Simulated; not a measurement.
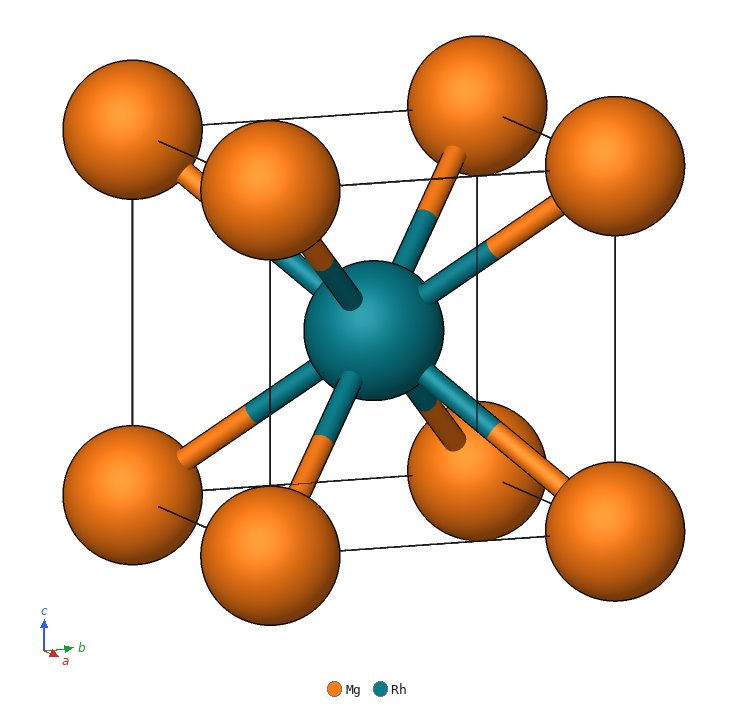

Figure: ball-and-stick view slightly off an axis. Lines trace the edges of the conventional unit cell.

The cell measures a = 3.099 Å, b = 3.099 Å, c = 3.099 Å, α = 90.00°, β = 90.00°, γ = 90.00°.

Which compound is drawn?

MgRh. The cell holds 1 Mg, 1 Rh, counting shared atoms by their share.

Which of the 230 space groups is it?

Pm-3m (No. 221), with Mg on 1a and Rh on 1b.

Which known structure type is this?

Caesium chloride (CsCl, B2) type.

Which atoms are bonded to Rh?

Eight Mg in a cubic arrangement at about 2.7 Å. Not all metal-metal contacts are counted.

Does the bonding give isolated units, chains, sheets or a framework?

The bonds build a three-dimensional framework.

The cell started as a structure as deposited in the Crystallography Open Database. Earlier steps of the study may have refined or changed the cell and positions. The program was used for an electronic-structure calculation on it.

Timing: a run of the PBEsol single point behind this (2 atoms in its input) needed 5.6 s on one thread of Arm Neoverse V1, with a peak memory of 0.35 GiB. The host was shared, so the time is rough. The program was a development build.
